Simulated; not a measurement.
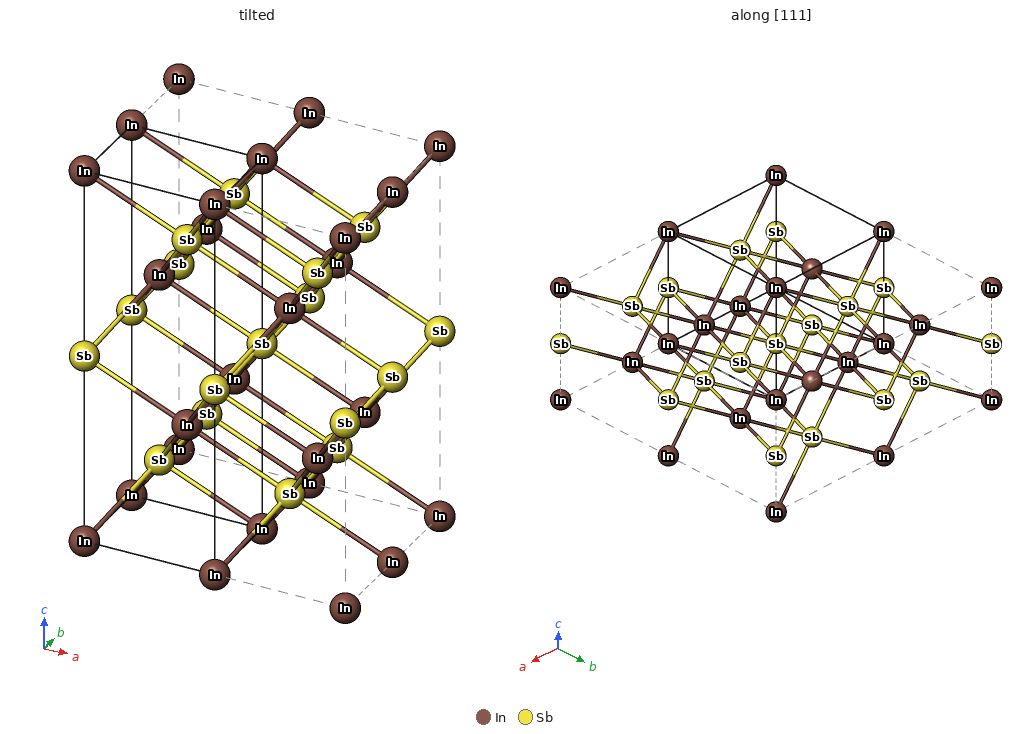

An orthographic ball-and-stick view of the structure, slightly off an axis and along [111]. 2×2×1 cells are drawn; the solid outline is the conventional unit cell.

Notes on the structure:

- The solid is InSb.
- Space group: R-3m (No. 166). Lattice: rhombohedral (trigonal R).
- One cell contains 3 In, 3 Sb, 6 atoms in all.
- Each In atom has six Sb in a distorted octahedral arrangement around it. The neighbours of Sb are six In in a distorted octahedral arrangement.
- The bonds build a three-dimensional framework.

The cell started as a structure listed in the Materials Project. The cell was then strained or its atoms displaced on purpose. An electronic-structure calculation with the program was run on it.

Cost: the PBE+D3(BJ) single point behind this (2 atoms in its input) needed 14 s (wall time) on one thread of Intel Xeon at 2.7 GHz, with a peak memory of 0.54 GiB. The host was shared, so the time is rough. The program was a development build.
